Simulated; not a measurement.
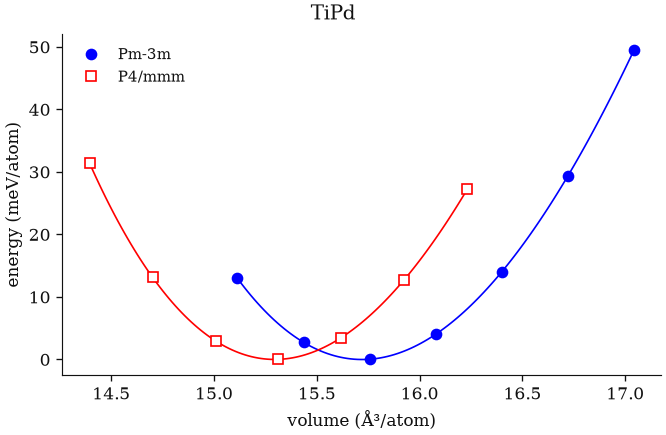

The plot gives the computed energy against volume, with one curve for each structure, for TiPd. Each energy curve has its own zero, so the curves don't rank the structures.

How it was computed, with an electronic-structure code: all-electron LAPW DFT, no spin polarisation; energies at scaled volumes of the given cell, shape and fractions fixed, counted from the fit's minimum, third-order Birch-Murnaghan fit. Level: r2SCAN.

occupations Fermi–Dirac; smearing width 0.05 eV; potentials all electron LAPW, scalar relativistic.

Settings that differ: Pm-3m: k mesh 8×8×8; P4/mmm: k mesh 9×9×7.

Order the curves by fitted equilibrium volume, smallest first.

Answer. P4/mmm 15.295, Pm-3m 15.720 Å³/atom.

Order the curves by fitted bulk modulus, smallest first.

Answer. Pm-3m 165.5, P4/mmm 169.7 GPa.

Timing: of two timed runs behind this (r2SCAN equation of state; inputs of 2 atoms), the shorter took 1.8 min of wall time and the longer 3 min, on one thread of Arm Neoverse V1 or Intel Xeon at 2.7 GHz. The hosts were shared with other jobs. The program was a development build.
